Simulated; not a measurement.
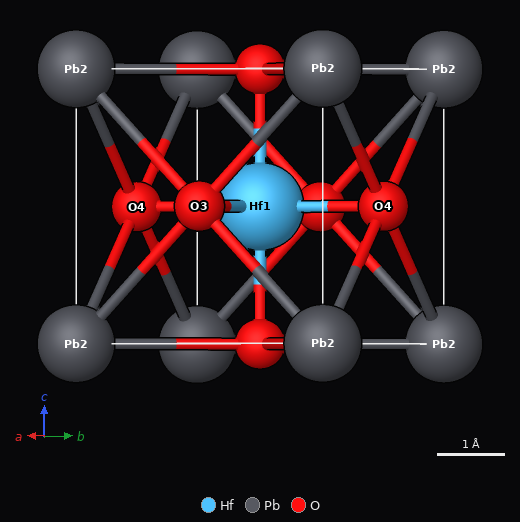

Fig. 1: The structure as given in the input (ball-and-stick view of the cell of the calculation, seen at an oblique angle; atoms are numbered from 1 in the order of the input).

## Mending a single-point calculation on HfPbO3

System: HfPbO3 (Pm-3m, 5 atoms in the cell).
Method of the first run: DFT PBE, scalar-relativistic, plane waves, PAW.

The structure derives from a Materials Project entry. Text and figures count atoms from 1; the logs count them from 0 in places.

**Input, the first run**
```yaml
crystal:
  lattice:
    - [4.155481, 0.0, 0.0]
    - [0.0, 4.155481, 0.0]
    - [0.0, 0.0, 4.155481]
  atoms:
    - { symbol: Hf, position: [0.5, 0.5, 0.5] }
    - { symbol: Pb, position: [0.0, 0.0, 0.0] }
    - { symbol: O, position: [0.0, 0.5, 0.5] }
    - { symbol: O, position: [0.5, 0.0, 0.5] }
    - { symbol: O, position: [0.5, 0.5, 0.0] }
basis:
  ecutwfc: 420
  ecutrho_ratio: 0
kpoints:
  mp_grid: { grid: [6, 6, 6] }
hamiltonian:
  xc: pbe
scf:
  occupations: { method: fixed }
  max_iter: 85
output:
  forces: true
  stress: true
  eigenvalues: true
magnetization:
  spin_polarized: true
```

Command:
```bash
dft run input.yaml --threads 1 --pin off --max-ram 1331MiB --backend cpu --events-out ev --progress --plain --runs-dir out
```

Hardware: 1 CPU thread, shared host.

**Output (the first run)**
```
Error: invalid value for `basis.ecutrho_ratio`: must be in [1, 1024]; got 0
```

> What should be changed in this input?

The program refused the input: “invalid value for `basis.ecutrho_ratio`: must be in [1, 1024]; got 0”

A run of the same system that converges differs from this input as follows (lines with − go, lines with + come):
```diff
-  ecutrho_ratio: 0
```

**Output, shortened to warnings, some set-up lines, iterations and results (the second run)**
```
Basis set: ecut = 420 eV, 1365 PW (Γ), exchange–correlation on 60×60×60 points (8 copies of the dense FFT grid, shifted against one another)
Symmetry: 48 space group operations
k-points: 20 of 216
Initial density: superposition of atomic densities (chi_scale 0.1, normalization cell, long waves kept (reshape's long-wave potential 0.01 eV rms))
[...]
SCF iter   1: F=—  HF=-29338.773264 eV  |F-HF|=—  |Δ(HF+E_count)|=         —  Δρ=4.28e-2 (↑4.28e-2 ↓4.28e-2)  dr2=9.70e0  dr2_m=0.00e0  M=0.000 μB ∫|m|=0.000 μB  β_m=0.30  …
SCF iter   2: F=—  HF=-29336.901874 eV  |F-HF|=—  |Δ(HF+E_count)|=    1.87e0  Δρ=2.83e-2 (↑2.83e-2 ↓2.83e-2)  dr2=4.63e0  dr2_m=0.00e0  M=0.000 μB ∫|m|=0.000 μB  β_m=0.55  …
SCF iter   3: F=—  HF=-29335.268146 eV  |F-HF|=—  |Δ(HF+E_count)|=    1.63e0  Δρ=1.47e-2 (↑1.47e-2 ↓1.47e-2)  dr2=7.34e-1  dr2_m=0.00e0  M=0.000 μB ∫|m|=0.000 μB  β_m=0.50  …
SCF iter   4: F=—  HF=-29335.017626 eV  |F-HF|=—  |Δ(HF+E_count)|=   2.51e-1  Δρ=4.93e-3 (↑4.93e-3 ↓4.93e-3)  dr2=5.79e-2  dr2_m=0.00e0  M=0.000 μB ∫|m|=0.000 μB  β_m=0.75  …
SCF iter   5: F=—  HF=-29335.022039 eV  |F-HF|=—  |Δ(HF+E_count)|=   4.41e-3  Δρ=1.65e-3 (↑1.65e-3 ↓1.65e-3)  dr2=9.97e-3  dr2_m=0.00e0  M=0.000 μB ∫|m|=0.000 μB  β_m=0.78  …
SCF iter   6: F=—  HF=-29335.019294 eV  |F-HF|=—  |Δ(HF+E_count)|=   2.74e-3  Δρ=3.85e-4 (↑3.85e-4 ↓3.85e-4)  dr2=4.14e-4  dr2_m=0.00e0  M=0.000 μB ∫|m|=0.000 μB  β_m=0.81  …
SCF iter   7: F=—  HF=-29335.019331 eV  |F-HF|=—  |Δ(HF+E_count)|=   3.70e-5  Δρ=4.51e-4 (↑4.51e-4 ↓4.51e-4)  dr2=5.55e-4  dr2_m=0.00e0  M=0.000 μB ∫|m|=0.000 μB  β_m=0.74  …
SCF iter   8: F=—  HF=-29335.019247 eV  |F-HF|=—  |Δ(HF+E_count)|=   8.38e-5  Δρ=5.80e-5 (↑5.80e-5 ↓5.80e-5)  dr2=7.79e-6  dr2_m=0.00e0  M=0.000 μB ∫|m|=0.000 μB  β_m=0.87  …
SCF iter   9: F=—  HF=-29335.019770 eV  |F-HF|=—  |Δ(HF+E_count)|=   5.23e-4  Δρ=1.70e-5 (↑1.70e-5 ↓1.70e-5)  dr2=3.90e-7  dr2_m=0.00e0  M=0.000 μB ∫|m|=0.000 μB  β_m=0.93  …
SCF iter  10: F=-29335.019770 eV  HF=-29335.019770 eV  |F-HF|=1.79e-8  |Δ(HF+E_count)|=   3.40e-7  Δρ=2.59e-6 (↑2.59e-6 ↓2.59e-6)  dr2=1.46e-8  dr2_m=0.00e0  M=0.000 μB …
SCF 1 converged in 10 iterations: F = -29335.019770 eV  dr2 = 1.46e-8
SCF converged after 10 iterations
Magnetization: 0.0000 μB (29.0000 up, 29.0000 down)
Absolute magnetization: 0.0000 μB (∫|ρ↑−ρ↓|)
Spin contamination: 0.0000 ħ² per cell (⟨S²⟩ above its minimum at these occupations)
Per-site moments (μB) at R_I (Å): [(0.0, 0.85706795625), (0.0, 1.2120771276041404), (0.0, 0.85706795625), (0.0, 0.85706795625), (0.0, 0.85706795625)]
Free energy (F): -29335.019770 eV
Harris-Foulkes:  -29335.019770 eV  (|F-HF|=1.79e-8)
Internal energy: -29335.019770 eV  (E = F + TS)
E sigma→0 (E₀):  -29335.019770 eV
Fermi energy:    11.229093 eV
--- Per-component energies (eV) ---
  E_band       = -78.415358
  E_kinetic    = 1230.756776
  E_local      = -8251.678651  (includes V_loc(G=0)·N_el)
  E_nonlocal   = -748.338761
  E_hartree    = 3692.176553
  E_xc         = -742.948528
  E_vxc        = -681.703190  (∫ρ·V_xc dr)
  E_paw        = -17803.615058  (= ΣΔE_a)
  E_vpaw       = 988.185431  (= ΣTr[D̂ρ^β])
  E_aug_tail   = 0.007538  (compensation charges beyond the density's cutoff)
  E_ewald      = -6711.379639
  E_smearing   = -0.000000  (= −TS)
  E_closure    = -0.000000  (closes the sum)
  Σ components = -29335.019770   (vs F -29335.019770, Δ=0.00e0)
--- Forces (eV/Å), atoms counted from 1 ---
  atom   1  Hf    -0.00000000    -0.00000000    -0.00000000
  atom   2  Pb    -0.00000000    -0.00000000    -0.00000000
  atom   3  O      0.00000000     0.00000000     0.00000000
  atom   4  O      0.00000000    -0.00000000     0.00000000
  atom   5  O      0.00000000    -0.00000000     0.00000000
  max |Σ_I F_I| component: 1.34e-29 eV/Å
--- Stress (GPa, compression-positive) ---
        1.243283       0.000000       0.000000
        0.000000       1.243283       0.000000
        0.000000       0.000000       1.243283
  P = ⅓ Tr σ = 1.2433 GPa (12.433 kbar)
```

**The two runs side by side**

| quantity | the first run | the second run |
| --- | --- | --- |
| outcome | refused | converged |
| free energy per atom (eV) | – | −5867.0040 |
| gap on the mesh (eV) | – | 2.42 |
| net moment of the cell (μB) | – | 0.00 |
| absolute moment of the cell (μB) | – | 0.00 |
| pressure (GPa) | – | 1.24 |
| volume per atom (Å³) | – | 14.35 |
| largest force (eV/Å) | – | 0.000 |
| SCF iterations | – | 10 |
| irreducible k-points | – | 20 |
| plane waves at Γ | – | 1365 |

Notes on the second run: Warnings of the run: spin is on but no starting moments are given. Spin–orbit coupling is left out, which matters for Hf and Pb.
